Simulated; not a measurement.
System: SrClF, space group P4/nmm (No. 129).

The cell holds 6 atoms.

Method: volume and cell lengths of one structure relaxed by several density functionals; plane waves with PAW datasets, Γ-centred k mesh. All runs: no spin polarisation.

- occupations: Gaussian
- smearing width: 0.02 eV

The space group named is that of the starting cell.

Predict the volume by functional. The cases: PBE+D3(BJ); PBE; PBEsol.

PBEsol gives 19.23 Å³/atom, PBE+D3(BJ) 19.74 Å³/atom and PBE 20.41 Å³/atom. The gap on the k mesh, in eV, is 5.901 for PBE+D3(BJ), 5.946 for PBE and 5.726 for PBEsol.

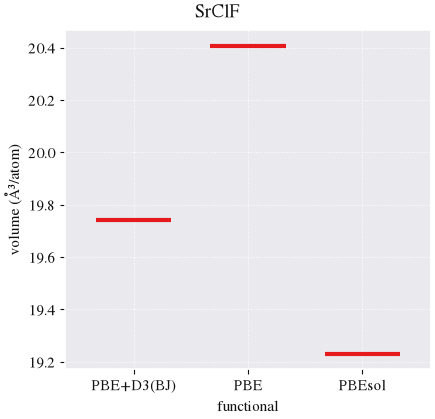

Time and hardware: 3 of the runs behind this needed 27 to 34 s of wall time each, on one thread of Intel Xeon 6975P-C (Granite Rapids). Shared hosts; development build.
